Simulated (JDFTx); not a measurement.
## Single-point calculation, with input and output: InP

System: InP (2 atoms in the cell).
Method: Kohn-Sham DFT of a periodic cell, PBE0, PseudoDojo-SR-PBE-0.5-standard (JDFTx 1.7.0 (patched build)).

The structure derives from an entry of the Crystallography Open Database. The run did not end well.

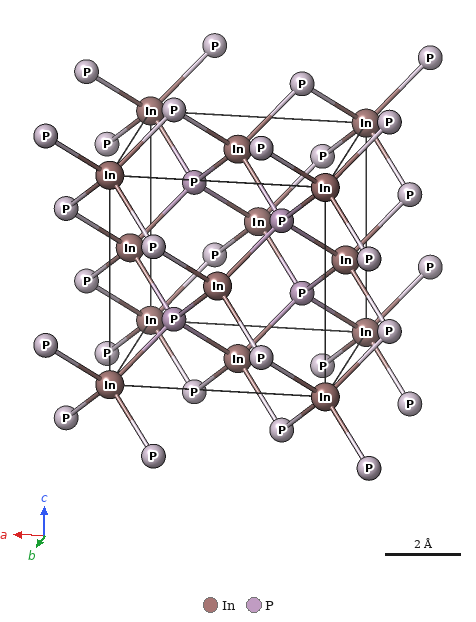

Figure 1. The structure (ball-and-stick view of the cell 4 times as large as that of the calculation, set on its symmetry axes, seen at an oblique angle; neighbours outside the cell are drawn fainter). An atom can appear more than once, as a periodic image.

### The input
```
lattice \
    0.0000000000     2.9305000000     2.9305000000 \
    2.9305000000     0.0000000000     2.9305000000 \
    2.9305000000     2.9305000000     0.0000000000
latt-scale 1.889726124626 1.889726124626 1.889726124626
coords-type Lattice
ion In     0.0000000000     0.0000000000     0.0000000000 1
ion P      0.7500000000     0.7500000000     0.7500000000 1

ion-species pseudo/In.upf
ion-species pseudo/P.upf
elec-cutoff 35 280
elec-ex-corr hyb-PBE0
exchange-parameters 0.3
kpoint-folding 2 2 2
elec-smearing Fermi 0.0018374661
elec-n-bands 15
electronic-SCF nIterations 100 energyDiffThreshold 1e-07
electronic-minimize nIterations 30 energyDiffThreshold 1e-7
converge-empty-states yes
forces-output-coords Cartesian

dump-name run.$VAR
dump End Ecomponents EigStats BandEigs Kpoints Forces Stress
```

Machine: 1 thread of Intel Xeon @ 2.50GHz (Skylake/Cascade Lake), 32 GiB of memory available, shared host.

Run as:
```bash
jdftx -c 1 -i InP.in -o InP.out
```

### Log
```
*************** JDFTx 1.7.0 (patched build) ***************

Input parsed successfully to the following command list (including defaults):
[... the input with its defaults ...]

---------- Setting up symmetries ----------

Found 48 point-group symmetries of the bravais lattice
Found 24 space-group symmetries with basis
Applied RMS atom displacement 0 bohrs to make symmetries exact.

---------- Initializing the Grid ----------
R =
[            0      5.53784      5.53784  ]
[      5.53784            0      5.53784  ]
[      5.53784      5.53784            0  ]
unit cell volume = 339.666
G =
[  -0.567295   0.567295   0.567295  ]
[   0.567295  -0.567295   0.567295  ]
[   0.567295   0.567295  -0.567295  ]
Minimum fftbox size, Smin = [  60  60  60  ]
Chosen fftbox size, S = [  60  60  60  ]

---------- Initializing tighter grid for wavefunction operations ----------
R =
[            0      5.53784      5.53784  ]
[      5.53784            0      5.53784  ]
[      5.53784      5.53784            0  ]
unit cell volume = 339.666
G =
[  -0.567295   0.567295   0.567295  ]
[   0.567295  -0.567295   0.567295  ]
[   0.567295   0.567295  -0.567295  ]
Minimum fftbox size, Smin = [  44  44  44  ]
Chosen fftbox size, S = [  48  48  48  ]

---------- Exchange Correlation functional ----------
Initalized PBE GGA exchange.
Initalized PBE GGA correlation.
Will include 0.3 x exact exchange.

---------- Setting up pseudopotentials ----------
Width of ionic core gaussian charges (only for fluid interactions / plotting) set to 0

Reading pseudopotential file 'pseudo/In.upf':
  'In' pseudopotential, 'PBE' functional
  Generated using ONCVPSP code by D. R. Hamann
  13 valence electrons, 3 orbitals, 6 projectors, 1001 radial grid points, with lMax = 2
    4D    l: 2   occupation: 10.0   eigenvalue: -0.684392
    5S    l: 0   occupation:  2.0   eigenvalue: -0.301765
    5P    l: 1   occupation:  1.0   eigenvalue: -0.092561
  Core radius for overlap checks: 2.17 bohrs.

Reading pseudopotential file 'pseudo/P.upf':
  'P' pseudopotential, 'PBE' functional
  Generated using ONCVPSP code by D. R. Hamann
  5 valence electrons, 2 orbitals, 6 projectors, 1001 radial grid points, with lMax = 2
    3S    l: 0   occupation:  2.0   eigenvalue: -0.513364
    3P    l: 1   occupation:  3.0   eigenvalue: -0.202372
  Core radius for overlap checks: 1.66 bohrs.

Initialized 2 species with 2 total atoms.

Folded 1 k-points by 2x2x2 to 8 k-points.

---------- Setting up k-points, bands, fillings ----------
Reduced to 3 k-points under symmetry.
Computing the number of bands and number of electrons
Calculating initial fillings.
nElectrons:  18.000000   nBands: 15   nStates: 3

----- Setting up reduced wavefunction bases (one per k-point) -----
average nbasis = 3351.625 , ideal nbasis = 3359.293

----- Initializing Supercell corresponding to k-point mesh -----
Lattice vector linear combinations in supercell:
[   2   0   0  ]
[   0   2   0  ]
[   0   0   2  ]
Supercell lattice vectors:
[  0  11.0757  11.0757  ]
[  11.0757  0  11.0757  ]
[  11.0757  11.0757  0  ]

-------- Setting up exchange kernel --------
Creating Wigner-Seitz truncated kernel on k-point supercell with sample count [  100 100 100 ]
Constructing Wigner-Seitz cell: 12 faces (12 quadrilaterals, 0 hexagons)
Gaussian width for range separation: 0.82522 bohrs.
FFT grid for long-range part: [ 100 100 100 ].
Planning fourier transform ... Done.
Computing truncated long-range part in real space ... Done.
Adding short-range part in reciprocal space ... Done.
Splitting supercell kernel to unit-cell with k-points ... Done.

---------- Setting up exact exchange ----------
Optimizing transforms to minimize k-point pairs ... done (640 steps).
Reduced 64 k-pairs to 41 under symmetries.
Transforms per reduced k-pair: 1 min, 8 max, 4.6 mean.
Per-iteration cost relative to semi-local calculation ~ 70

---------- Setting up ewald sum ----------
Optimum gaussian width for ewald sums = 2.515192 bohr.
Real space sum over 1331 unit cells with max indices [  5  5  5  ]
Reciprocal space sum over 2197 terms with max indices [  6  6  6  ]

---------- Allocating electronic variables ----------
Initializing wave functions:  linear combination of atomic orbitals
Note: number of bands (15) exceeds available atomic orbitals (13)
Initializing semi-local functional for LCAO:
Initalized PBE GGA exchange.
Initalized PBE GGA correlation.
In pseudo-atom occupations:   s ( 2 )  p ( 1 )  d ( 10 )
P pseudo-atom occupations:   s ( 2 )  p ( 3 )
	FillingsUpdate:  mu: +0.324061639  nElectrons: 18.000000
LCAOMinimize: Iter:   0  F: -66.0272675856183326  |grad|_K:  1.286e-02  alpha:  1.000e+00
	FillingsUpdate:  mu: +0.297572444  nElectrons: 18.000000
LCAOMinimize: Iter:   1  F: -66.0566285939372193  |grad|_K:  9.866e-04  alpha:  4.660e-01  linmin: -3.616e-01  cgtest:  9.390e-01
LCAOMinimize: Encountered beta<0, resetting CG.
[... 4 lines of inner loops ...]
LCAOMinimize: Encountered beta<0, resetting CG.
	FillingsUpdate:  mu: +0.295534582  nElectrons: 18.000000
LCAOMinimize: Iter:   4  F: -66.0567903330393023  |grad|_K:  6.131e-07  alpha:  5.084e-01  linmin:  1.090e-04  cgtest: -1.763e-04
LCAOMinimize: Converged (|Delta F|<1.000000e-06 for 2 iters).

-------- Electronic minimization -----------
Will mix electronic density at each iteration.
Constructing ACE exchange operator ... done.

	FillingsUpdate:  mu: +0.295534582  nElectrons: 18.000000
	FillingsUpdate:  mu: +0.285961115  nElectrons: 18.000000
SCF: Cycle:  0   F: -62.030933096221737   dF: -6.137e-02   |Residual|: 1.171e-01   |deigs|: 1.198e-01
	FillingsUpdate:  mu: +0.284147375  nElectrons: 18.000000
SCF: Cycle:  1   F: -62.030633554845814   dF: +2.995e-04   |Residual|: 4.406e-02   |deigs|: 1.608e-02
	FillingsUpdate:  mu: +0.283795935  nElectrons: 18.000000
SCF: Cycle:  2   F: -62.027946069120190   dF: +2.687e-03   |Residual|: 1.081e-02   |deigs|: 7.454e-03
	FillingsUpdate:  mu: +0.284848643  nElectrons: 18.000000
SCF: Cycle:  3   F: -62.028973609969029   dF: -1.028e-03   |Residual|: 7.035e-03   |deigs|: 4.087e-03
	FillingsUpdate:  mu: +0.284953161  nElectrons: 18.000000
SCF: Cycle:  4   F: -62.028589192580135   dF: +3.844e-04   |Residual|: 8.736e-04   |deigs|: 1.299e-03
	FillingsUpdate:  mu: +0.285182844  nElectrons: 18.000000
SCF: Cycle:  5   F: -62.028579620514108   dF: +9.572e-06   |Residual|: 4.600e-04   |deigs|: 3.562e-04
	FillingsUpdate:  mu: +0.285257433  nElectrons: 18.000000
SCF: Cycle:  6   F: -62.028564068472207   dF: +1.555e-05   |Residual|: 4.574e-04   |deigs|: 2.632e-04
	FillingsUpdate:  mu: +0.285292046  nElectrons: 18.000000
SCF: Cycle:  7   F: -62.028575078531183   dF: -1.101e-05   |Residual|: 1.534e-04   |deigs|: 2.738e-04
	FillingsUpdate:  mu: +0.285295772  nElectrons: 18.000000
SCF: Cycle:  8   F: -62.028588260029316   dF: -1.318e-05   |Residual|: 3.872e-05   |deigs|: 1.990e-04
	FillingsUpdate:  mu: +0.285295050  nElectrons: 18.000000
SCF: Cycle:  9   F: -62.028587784467923   dF: +4.756e-07   |Residual|: 1.270e-05   |deigs|: 1.438e-04
	FillingsUpdate:  mu: +0.285295634  nElectrons: 18.000000
SCF: Cycle: 10   F: -62.028587723180785   dF: +6.129e-08   |Residual|: 8.095e-06   |deigs|: 1.248e-04
	FillingsUpdate:  mu: +0.285295837  nElectrons: 18.000000
SCF: Cycle: 11   F: -62.028588273279844   dF: -5.501e-07   |Residual|: 3.732e-06   |deigs|: 1.048e-04
	FillingsUpdate:  mu: +0.285295666  nElectrons: 18.000000
SCF: Cycle: 12   F: -62.028588263638817   dF: +9.641e-09   |Residual|: 2.670e-06   |deigs|: 7.968e-05
	FillingsUpdate:  mu: +0.285295754  nElectrons: 18.000000
SCF: Cycle: 13   F: -62.028588214594116   dF: +4.904e-08   |Residual|: 7.631e-07   |deigs|: 6.197e-05
	FillingsUpdate:  mu: +0.285295741  nElectrons: 18.000000
SCF: Cycle: 14   F: -62.028588185148529   dF: +2.945e-08   |Residual|: 8.391e-07   |deigs|: 5.571e-05
	FillingsUpdate:  mu: +0.285295813  nElectrons: 18.000000
SCF: Cycle: 15   F: -62.028588220157957   dF: -3.501e-08   |Residual|: 4.538e-07   |deigs|: 4.491e-05
	FillingsUpdate:  mu: +0.285295824  nElectrons: 18.000000
SCF: Cycle: 16   F: -62.028588215913352   dF: +4.245e-09   |Residual|: 2.163e-07   |deigs|: 3.560e-05
	FillingsUpdate:  mu: +0.285295834  nElectrons: 18.000000
SCF: Cycle: 17   F: -62.028588233515968   dF: -1.760e-08   |Residual|: 1.471e-07   |deigs|: 3.133e-05
	FillingsUpdate:  mu: +0.285295835  nElectrons: 18.000000
SCF: Cycle: 18   F: -62.028588232535277   dF: +9.807e-10   |Residual|: 7.508e-08   |deigs|: 2.645e-05
	FillingsUpdate:  mu: +0.285295833  nElectrons: 18.000000
SCF: Cycle: 19   F: -62.028588214483534   dF: +1.805e-08   |Residual|: 1.058e-07   |deigs|: 2.206e-05
	FillingsUpdate:  mu: +0.285295842  nElectrons: 18.000000
SCF: Cycle: 20   F: -62.028588223675847   dF: -9.192e-09   |Residual|: 6.625e-08   |deigs|: 2.027e-05
	FillingsUpdate:  mu: +0.285295840  nElectrons: 18.000000
SCF: Cycle: 21   F: -62.028588222902421   dF: +7.734e-10   |Residual|: 7.730e-08   |deigs|: 1.711e-05
SCF: Converged (|Residual|<1.000000e-07 for 2 iters).

	FillingsUpdate:  mu: +0.285295840  nElectrons: 18.000000
VxxLoop: Iter:  0   F: -62.028588222902421   dF: -5.902e-02
Constructing ACE exchange operator ... done.

	FillingsUpdate:  mu: +0.285440663  nElectrons: 18.000000
SCF: Cycle:  0   F: -62.029043855617253   dF: -4.556e-04   |Residual|: 1.510e-02   |deigs|: 8.228e-03
	FillingsUpdate:  mu: +0.285439740  nElectrons: 18.000000
SCF: Cycle:  1   F: -62.029105568856629   dF: -6.171e-05   |Residual|: 1.570e-02   |deigs|: 1.019e-04
	FillingsUpdate:  mu: +0.285439677  nElectrons: 18.000000
SCF: Cycle:  2   F: -62.029138576023058   dF: -3.301e-05   |Residual|: 1.592e-02   |deigs|: 1.496e-05
	FillingsUpdate:  mu: +0.285439661  nElectrons: 18.000000
SCF: Cycle:  3   F: -62.029134121291641   dF: +4.455e-06   |Residual|: 1.596e-02   |deigs|: 7.504e-06
	FillingsUpdate:  mu: +0.285439655  nElectrons: 18.000000
SCF: Cycle:  4   F: -62.029143769407483   dF: -9.648e-06   |Residual|: 1.601e-02   |deigs|: 5.305e-06
	FillingsUpdate:  mu: +0.285439653  nElectrons: 18.000000
SCF: Cycle:  5   F: -62.029138750206094   dF: +5.019e-06   |Residual|: 1.602e-02   |deigs|: 3.549e-06
	FillingsUpdate:  mu: +0.285439652  nElectrons: 18.000000
SCF: Cycle:  6   F: -62.029143378833929   dF: -4.629e-06   |Residual|: 1.604e-02   |deigs|: 2.693e-06
	FillingsUpdate:  mu: +0.285439655  nElectrons: 18.000000
SCF: Cycle:  7   F: -62.029139945589186   dF: +3.433e-06   |Residual|: 1.604e-02   |deigs|: 1.716e-06
	FillingsUpdate:  mu: +0.285439654  nElectrons: 18.000000
SCF: Cycle:  8   F: -62.029143195226268   dF: -3.250e-06   |Residual|: 1.604e-02   |deigs|: 1.122e-06
	FillingsUpdate:  mu: +0.285439653  nElectrons: 18.000000
SCF: Cycle:  9   F: -62.029141203688596   dF: +1.992e-06   |Residual|: 1.604e-02   |deigs|: 6.823e-07
	FillingsUpdate:  mu: +0.285007295  nElectrons: 18.000000
SCF: Cycle: 10   F: -62.029105758441140   dF: +3.545e-05   |Residual|: 1.508e-02   |deigs|: 4.382e-04
	FillingsUpdate:  mu: +0.284569932  nElectrons: 18.000000
SCF: Cycle: 11   F: -62.029057349302505   dF: +4.841e-05   |Residual|: 1.437e-02   |deigs|: 5.115e-04
	FillingsUpdate:  mu: +0.284531209  nElectrons: 18.000000
SCF: Cycle: 12   F: -62.029058174562465   dF: -8.253e-07   |Residual|: 1.425e-02   |deigs|: 8.457e-05
	FillingsUpdate:  mu: +0.284508552  nElectrons: 18.000000
SCF: Cycle: 13   F: -62.029052637703401   dF: +5.537e-06   |Residual|: 1.414e-02   |deigs|: 7.285e-05
	FillingsUpdate:  mu: +0.284843670  nElectrons: 18.000000
SCF: Cycle: 14   F: -62.029117029205864   dF: -6.439e-05   |Residual|: 1.427e-02   |deigs|: 3.405e-04
	FillingsUpdate:  mu: +0.285060427  nElectrons: 18.000000
SCF: Cycle: 15   F: -62.029081515765739   dF: +3.551e-05   |Residual|: 1.310e-02   |deigs|: 2.594e-04
	FillingsUpdate:  mu: +0.284973063  nElectrons: 18.000000
SCF: Cycle: 16   F: -62.028940580627555   dF: +1.409e-04   |Residual|: 9.255e-03   |deigs|: 1.229e-04
	FillingsUpdate:  mu: +0.285593445  nElectrons: 18.000000
SCF: Cycle: 17   F: -62.029063328065632   dF: -1.227e-04   |Residual|: 6.984e-03   |deigs|: 7.631e-04
	FillingsUpdate:  mu: +0.285756898  nElectrons: 18.000000
SCF: Cycle: 18   F: -62.028913583995056   dF: +1.497e-04   |Residual|: 4.014e-03   |deigs|: 9.248e-04
	FillingsUpdate:  mu: +0.285552805  nElectrons: 18.000000
SCF: Cycle: 19   F: -62.028706093328104   dF: +2.075e-04   |Residual|: 2.029e-03   |deigs|: 9.226e-04
	FillingsUpdate:  mu: +0.285585274  nElectrons: 18.000000
SCF: Cycle: 20   F: -62.028612492149072   dF: +9.360e-05   |Residual|: 7.340e-04   |deigs|: 4.358e-04
	FillingsUpdate:  mu: +0.285511022  nElectrons: 18.000000
SCF: Cycle: 21   F: -62.028595259073313   dF: +1.723e-05   |Residual|: 2.523e-04   |deigs|: 6.633e-05
	FillingsUpdate:  mu: +0.285529911  nElectrons: 18.000000
SCF: Cycle: 22   F: -62.028597950395977   dF: -2.691e-06   |Residual|: 7.241e-05   |deigs|: 4.774e-05
	FillingsUpdate:  mu: +0.285523211  nElectrons: 18.000000
SCF: Cycle: 23   F: -62.028600952028235   dF: -3.002e-06   |Residual|: 4.789e-05   |deigs|: 2.252e-05
	FillingsUpdate:  mu: +0.285520247  nElectrons: 18.000000
SCF: Cycle: 24   F: -62.028598242133512   dF: +2.710e-06   |Residual|: 1.242e-05   |deigs|: 6.744e-06
	FillingsUpdate:  mu: +0.285518330  nElectrons: 18.000000
SCF: Cycle: 25   F: -62.028597171275287   dF: +1.071e-06   |Residual|: 1.233e-05   |deigs|: 1.742e-06
	FillingsUpdate:  mu: +0.285518843  nElectrons: 18.000000
SCF: Cycle: 26   F: -62.028596990344603   dF: +1.809e-07   |Residual|: 4.641e-06   |deigs|: 4.112e-06
	FillingsUpdate:  mu: +0.285518991  nElectrons: 18.000000
SCF: Cycle: 27   F: -62.028596563987030   dF: +4.264e-07   |Residual|: 3.335e-06   |deigs|: 2.046e-07
	FillingsUpdate:  mu: +0.285519098  nElectrons: 18.000000
SCF: Cycle: 28   F: -62.028596637593417   dF: -7.361e-08   |Residual|: 2.654e-06   |deigs|: 5.496e-07
	FillingsUpdate:  mu: +0.285519099  nElectrons: 18.000000
SCF: Cycle: 29   F: -62.028596797611492   dF: -1.600e-07   |Residual|: 1.269e-06   |deigs|: 4.613e-07
	FillingsUpdate:  mu: +0.285519110  nElectrons: 18.000000
SCF: Cycle: 30   F: -62.028596829756985   dF: -3.215e-08   |Residual|: 6.361e-07   |deigs|: 1.501e-07
	FillingsUpdate:  mu: +0.285519137  nElectrons: 18.000000
SCF: Cycle: 31   F: -62.028596740934141   dF: +8.882e-08   |Residual|: 7.968e-07   |deigs|: 1.577e-07
	FillingsUpdate:  mu: +0.285519166  nElectrons: 18.000000
SCF: Cycle: 32   F: -62.028596761188560   dF: -2.025e-08   |Residual|: 5.686e-07   |deigs|: 1.144e-07
	FillingsUpdate:  mu: +0.285519175  nElectrons: 18.000000
SCF: Cycle: 33   F: -62.028596770883162   dF: -9.695e-09   |Residual|: 4.645e-07   |deigs|: 4.371e-08
SCF: Converged (|Delta E|<1.000000e-07 for 2 iters).

	FillingsUpdate:  mu: +0.285519175  nElectrons: 18.000000
VxxLoop: Iter:  1   F: -62.028596770883162   dF: -8.548e-06
Constructing ACE exchange operator ... done.

	FillingsUpdate:  mu: +0.285576899  nElectrons: 18.000000
SCF: Cycle:  0   F: -62.028825108492761   dF: -2.283e-04   |Residual|: 3.169e-03   |deigs|: 4.674e-04
	FillingsUpdate:  mu: +0.285576722  nElectrons: 18.000000
SCF: Cycle:  1   F: -62.028837748326083   dF: -1.264e-05   |Residual|: 3.242e-03   |deigs|: 4.375e-06
	FillingsUpdate:  mu: +0.285576708  nElectrons: 18.000000
[... 30 further cycles ...]
SCF: Cycle: 32   F: -62.028806324424416   dF: -9.962e-09   |Residual|: 3.799e-07   |deigs|: 1.415e-07
	FillingsUpdate:  mu: +0.285586883  nElectrons: 18.000000
SCF: Cycle: 33   F: -62.028806337057652   dF: -1.263e-08   |Residual|: 2.085e-07   |deigs|: 2.900e-08
SCF: Converged (|Delta E|<1.000000e-07 for 2 iters).

	FillingsUpdate:  mu: +0.285586883  nElectrons: 18.000000
VxxLoop: Iter:  2   F: -62.028806337057652   dF: -2.096e-04
Constructing ACE exchange operator ... done.

	FillingsUpdate:  mu: +0.285587410  nElectrons: 18.000000
SCF: Cycle:  0   F: -62.028911421542944   dF: -1.051e-04   |Residual|: 8.189e-04   |deigs|: 8.058e-05
	FillingsUpdate:  mu: +0.285587432  nElectrons: 18.000000
SCF: Cycle:  1   F: -62.028914217521752   dF: -2.796e-06   |Residual|: 8.262e-04   |deigs|: 4.028e-06
	FillingsUpdate:  mu: +0.285587427  nElectrons: 18.000000
[... 27 further cycles ...]
SCF: Cycle: 29   F: -62.028913336429255   dF: -3.789e-09   |Residual|: 7.849e-07   |deigs|: 1.575e-07
	FillingsUpdate:  mu: +0.285586979  nElectrons: 18.000000
SCF: Cycle: 30   F: -62.028913379122386   dF: -4.269e-08   |Residual|: 5.438e-07   |deigs|: 2.044e-07
SCF: Converged (|Delta E|<1.000000e-07 for 2 iters).

	FillingsUpdate:  mu: +0.285586979  nElectrons: 18.000000
VxxLoop: Iter:  3   F: -62.028913379122386   dF: -1.070e-04
Constructing ACE exchange operator ... done.

	FillingsUpdate:  mu: +0.285584090  nElectrons: 18.000000
SCF: Cycle:  0   F: -62.028945057498063   dF: -3.168e-05   |Residual|: 2.328e-04   |deigs|: 1.934e-05
	FillingsUpdate:  mu: +0.285584112  nElectrons: 18.000000
SCF: Cycle:  1   F: -62.028944874123368   dF: +1.834e-07   |Residual|: 2.314e-04   |deigs|: 9.624e-07
	FillingsUpdate:  mu: +0.285584110  nElectrons: 18.000000
[... 32 further cycles ...]
SCF: Cycle: 34   F: -62.028946192225291   dF: +3.982e-09   |Residual|: 3.117e-08   |deigs|: 3.508e-08
	FillingsUpdate:  mu: +0.285583063  nElectrons: 18.000000
SCF: Cycle: 35   F: -62.028946190814594   dF: +1.411e-09   |Residual|: 7.522e-09   |deigs|: 9.516e-09
SCF: Converged (|Residual|<1.000000e-07 for 2 iters).

	FillingsUpdate:  mu: +0.285583063  nElectrons: 18.000000
VxxLoop: Iter:  4   F: -62.028946190814594   dF: -3.281e-05
Constructing ACE exchange operator ... done.

	FillingsUpdate:  mu: +0.285582093  nElectrons: 18.000000
SCF: Cycle:  0   F: -62.028954257037462   dF: -8.066e-06   |Residual|: 6.165e-05   |deigs|: 5.158e-06
	FillingsUpdate:  mu: +0.285582094  nElectrons: 18.000000
SCF: Cycle:  1   F: -62.028954233811213   dF: +2.323e-08   |Residual|: 6.234e-05   |deigs|: 2.323e-07
	FillingsUpdate:  mu: +0.285582093  nElectrons: 18.000000
[... 2 further cycles ...]
SCF: Cycle:  4   F: -62.028955112665003   dF: -2.416e-09   |Residual|: 7.011e-05   |deigs|: 2.627e-08
	FillingsUpdate:  mu: +0.285582091  nElectrons: 18.000000
SCF: Cycle:  5   F: -62.028955193309585   dF: -8.064e-08   |Residual|: 7.085e-05   |deigs|: 1.967e-08
SCF: Converged (|Delta E|<1.000000e-07 for 2 iters).

	FillingsUpdate:  mu: +0.285582091  nElectrons: 18.000000
VxxLoop: Iter:  5   F: -62.028955193309585   dF: -9.002e-06
Constructing ACE exchange operator ... done.

	FillingsUpdate:  mu: +0.285576212  nElectrons: 18.000000
SCF: Cycle:  0   F: -62.028958272630362   dF: -3.079e-06   |Residual|: 1.275e-05   |deigs|: 1.643e-06
	FillingsUpdate:  mu: +0.285582376  nElectrons: 18.000000
SCF: Cycle:  1   F: -62.028958387507132   dF: -1.149e-07   |Residual|: 9.253e-05   |deigs|: 1.993e-05
	FillingsUpdate:  mu: +0.285582380  nElectrons: 18.000000
[... 11 further cycles ...]
SCF: Cycle: 13   F: -62.028958411934639   dF: -9.752e-08   |Residual|: 1.685e-05   |deigs|: 9.341e-06
	FillingsUpdate:  mu: +0.285580457  nElectrons: 18.000000
SCF: Cycle: 14   F: -62.028958449106803   dF: -3.717e-08   |Residual|: 6.295e-06   |deigs|: 5.893e-06
SCF: Converged (|Delta E|<1.000000e-07 for 2 iters).

	FillingsUpdate:  mu: +0.285580457  nElectrons: 18.000000
VxxLoop: Iter:  6   F: -62.028958449106803   dF: -3.256e-06
Constructing ACE exchange operator ...
```

### What the run reported

| quantity | value |
| --- | --- |
| outcome | stopped at the time limit |
| space group (tolerance 0.01 Å) | F-43m (216) |
| electrons treated | 18 |
| Fermi energy | 7.771 eV |
| wall time | 9.5 min |
| peak memory | 0.2 GiB |

### Diagnosis

Settings chosen away from the usual ones: exact_exchange_share set to 0.3. The run was cut off by its time limit, so the output is incomplete. Points of doubt noted for this run: coarse mesh.
